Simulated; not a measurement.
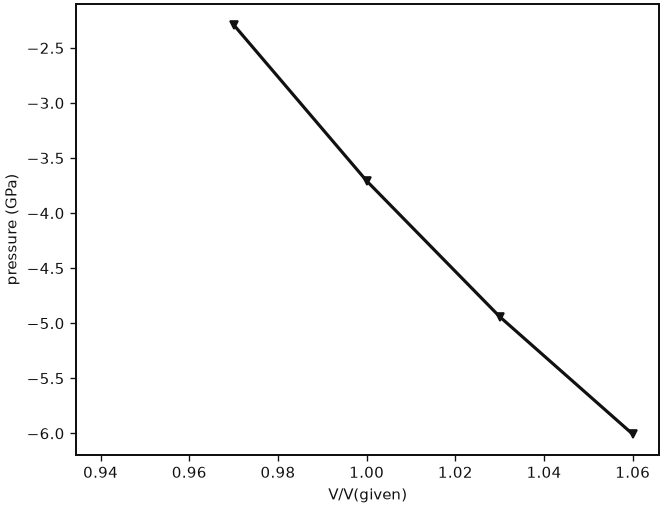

Plotted: pressure against V/V(given) for Th, space group Im-3m (No. 229).

Cell as given: a = 3.559 Å, b = 3.559 Å, c = 3.559 Å, α = 109.47°, β = 109.47°, γ = 109.47°; 1 atom.

Computed with an electronic-structure code: periodic Kohn-Sham DFT of a crystal at fixed atoms, scaled to the stated factor times the given cell; pressure positive in compression. Level: PBE, no spin-orbit coupling.

- method: frozen-core PAW
- relativity: scalar
- k mesh: 13×13×13
- occupations: Fermi–Dirac
- smearing width: 0.03 eV
- wave cutoff: 420 eV
- PAW set: soft_2

V(given) is 34.71 Å³/atom.

The point at V/V(given) 0.941 is left out of the plot. What does the calculation give there?

```json
{"V/V(given)": "0.941", "pressure (GPa)": "-0.674"}
```

Caveats: no spin-orbit coupling on heavy atoms; the volumes run don't bracket the minimum of the energy, so any equilibrium value is extrapolated.

Run times: 5 timed runs behind this needed 3.2 to 8.7 s of wall time each (median 3.5 s), on one thread (processor not recorded). The program was a development build.
